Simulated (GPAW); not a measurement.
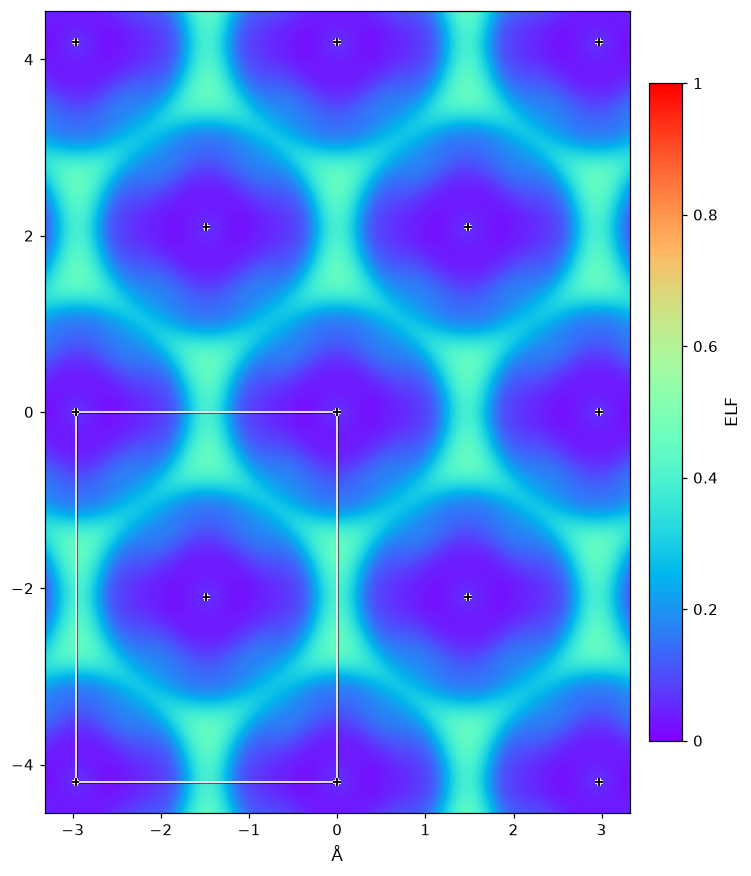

The electron localisation function on a plane through atoms (crosses mark nuclei in the plane).

Level of theory: Kohn-Sham DFT of a periodic cell, PBE, GPAW PAW data sets (gpaw-data 1.2.1) in GPAW.

Candidates:
A. CoO, a = 4.26 Å, b = 4.26 Å, c = 4.26 Å, α = 90.00°, β = 90.00°, γ = 90.00°. Space group Fm-3m; spin-polarised.
B. Cr, a = 2.97 Å, b = 2.97 Å, c = 2.97 Å, α = 90.00°, β = 90.00°, γ = 90.00°. Space group Im-3m; a cell that goes back to a database of computed crystals (as listed there, or changed since), not necessarily the ambient phase; computed pressure about −26 GPa in this cell; spin-polarised.
C. Mo, a = 3.17 Å, b = 3.17 Å, c = 3.17 Å, α = 90.00°, β = 90.00°, γ = 90.00°. Space group Im-3m; a cell that goes back to a database of computed crystals (as listed there, or changed since), not necessarily the ambient phase; computed pressure about −2 GPa in this cell.

Which system is this?

Candidate B: Cr on the (011̄) plane of the conventional cell, which holds Cr. Cr–Cr (2.57 Å): the ELF is about 0.30 at the midpoint (no shared electron pair shows on this line).

Cost: 3 timed runs behind this (PBE single point) took 7.9 to 28 s of wall time each, on one thread of various Intel Xeon processors. The hosts were shared with other jobs.
